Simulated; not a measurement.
# A point defect in InGa3N4: what the electrons do

Supercell: a = 6.61 Å, b = 6.61 Å, c = 10.83 Å, α = 90.00°, β = 90.00°, γ = 120.00°.

These are results of an electronic-structure code, DFT PBE, scalar-relativistic, plane waves, PAW, not measurements.

Core electrons are frozen (PAW), so the maps are meaningful between the atoms, not at the nuclei.

### 1. The defect

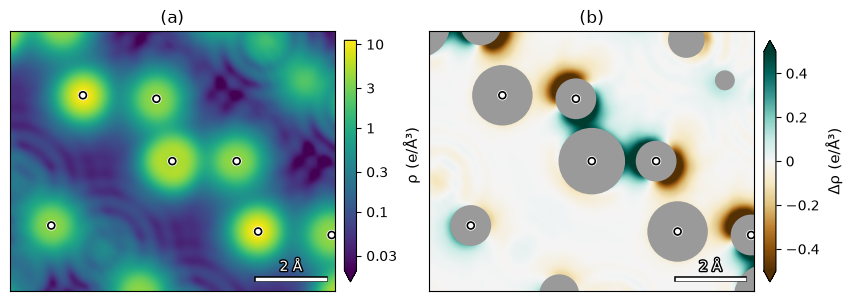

A point defect in InGa3N4, in a 32-site supercell (relaxed): (a) valence pseudo-density and (b) its difference from the perfect crystal, on a plane through the defect site (centre) and two of its neighbours; periodic copies of the defect may show near the edges. Circles mark nuclei; grey discs cover the cores in (b).

Host space group P3m1; k mesh 3×3×1, Gaussian smearing of 0.05 eV; spin-polarised. The host cell comes from a database of computed structures, not from a measurement. Periodic copies of the defect are only 6.6 Å apart, so its states may overlap. The defect started at one place with small seeded moments; other sites and spin states weren't tried.

**Which defect is it: Nb on an indium site, interstitial H or interstitial Li?**

Nb on an indium site: the site holds an atom whose density differs from that of its host twins. Counted by group (filled d shells left out), the cell holds 2 valence electrons more than the perfect one, and no moment.

### 2. States near the Fermi level

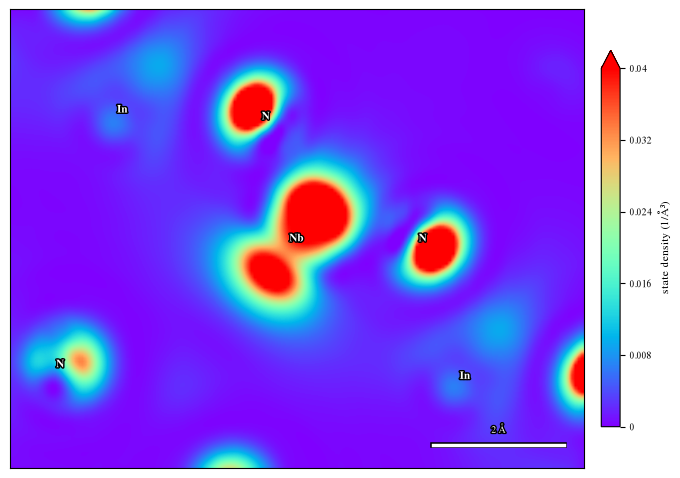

Nb on an indium site in InGa3N4 (32-site supercell, relaxed). Density of the Kohn–Sham states between −0.84 and −0.23 eV from the Fermi level (set midway between the highest filled and lowest empty level), scaled to one electron: a map on a plane through the defect site (centre) and two of its neighbours; periodic copies of the defect may show near the edges.

**Describe this state.**

The summed density of these states is partly localised: about 30 % of it stands above the even share that like atoms far from the site hold, and about 35 % lies on the five atoms within 2.2 Å of the site, out of 32. The largest shares are on the Nb atom at the site (15 %), three In atoms 3.3 Å from the site (25 % together), three N atoms 1.9 Å from the site (20 % together) and three N atoms 4.1 Å from the site (15 % together). Shares are sums over atomic cells sized by the Bader volumes. Projected on a minimal set of atomic orbitals, a measure other than the cells, its character is N 2p (25 %), Nb 4d (20 %) and In 5p (20 %). The window holds 1.8 one-electron states a cell. The perfect supercell's gap on this k mesh is 0.6 eV (semilocal functionals narrow gaps, and a coarse mesh can miss the band edges).

### 3. Another window

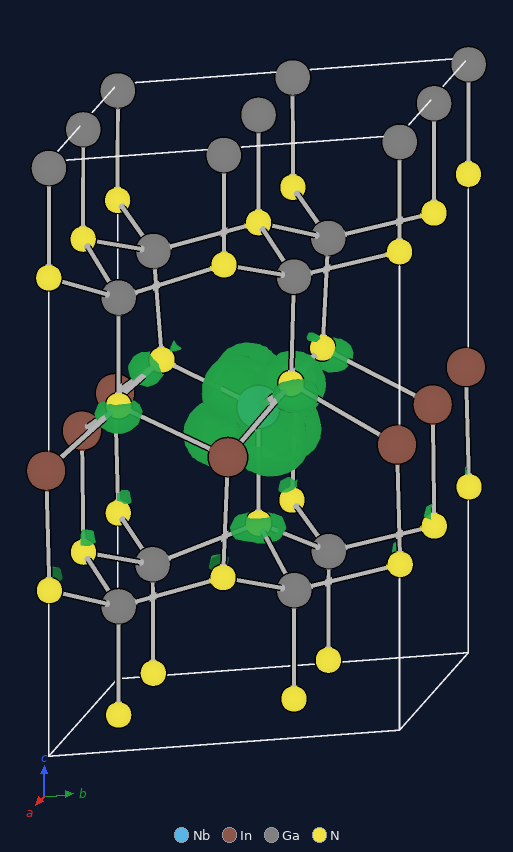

Nb on an indium site in InGa3N4 (32-site supercell, relaxed). Density of the Kohn–Sham states between +0.23 and +0.84 eV from the Fermi level (set midway between the highest filled and lowest empty level), scaled to one electron: green surface at 0.02 1/Å³, in the supercell (defect at the centre) seen slightly off an axis.

**Describe this state.**

The summed density of these states is localised: about 60 % of it stands above the even share that like atoms far from the site hold, and about 60 % lies on the five atoms within 2.2 Å of the site, out of 32. The largest shares are on the Nb atom at the site (35 %), one N atom 2.1 Å from the site (under 10 %) and three N atoms 1.9 Å from the site (20 % together).
Shares are sums over atomic cells sized by the Bader volumes.
Projected on a minimal set of atomic orbitals, a measure other than the cells, its character is Nb 4d (45 %) and N 2p (20 %).
The window holds 3.8 one-electron states a cell.
The perfect supercell's gap on this k mesh is 0.6 eV (semilocal functionals narrow gaps, and a coarse mesh can miss the band edges).

### 4. Changing the charge

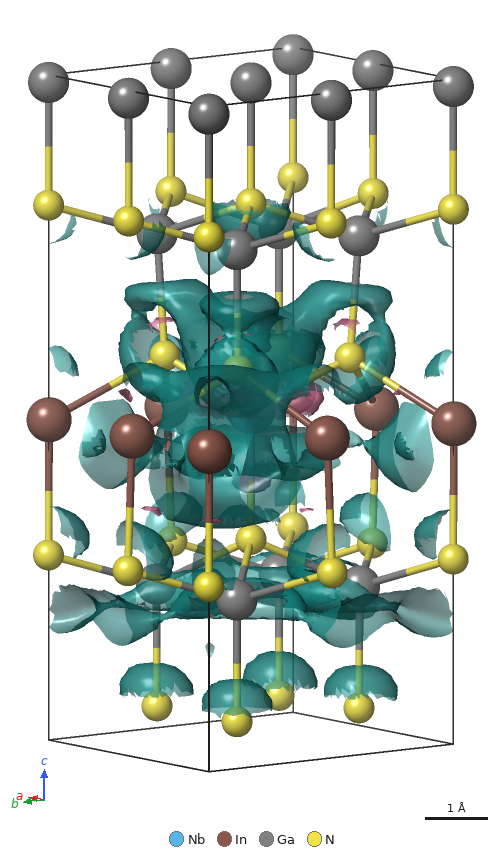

Nb on an indium site in InGa3N4 (32-site supercell, charge +1 at the neutral defect's positions). Change of density from the neutral defect, for each electron removed, positive where density is lost: teal surfaces at +0.005 and pink ones at −0.005 1/Å³, in the supercell (defect at the centre) seen at an oblique angle (the regions close to the nuclei are left out). Cores are masked to 1.0 Å (Nb), 0.9 Å (In), 0.8 Å (Ga) and 0.6 Å (N).

Host space group P3m1; k mesh 3×3×1, Gaussian smearing of 0.05 eV; spin-polarised; the charge is compensated by a uniform background, with no correction for the cell's size. The host cell comes from a database of computed structures, not from a measurement. Periodic copies of the defect are only 6.6 Å apart, so its states may overlap. The defect started at one place with small seeded moments; other sites and spin states weren't tried.

**Where does the charge come from or go?**

The map is the change of the whole density, so it holds the host's screening as well as the carrier: under 10 % of it stands above the even share that like atoms far from the site hold, and about 20 % lies on the five atoms within 2.2 Å of the site, out of 32. The largest shares are on three In atoms 3.3 Å from the site (20 % together) and the Nb atom at the site (under 10 %).
- Shares are sums over atomic cells sized by the Bader volumes.
- The moment goes from 0.0 to 0.8 μB; a value that isn't whole means levels partly filled under the smearing.

Run times: 2.3 min (neutral defect), 3.5 s (perfect supercell), 110 s (state densities) and 2.5 min (charged defect), on 4 threads of Intel(R) Xeon(R) 6975P-C (Granite Rapids) (shared host).
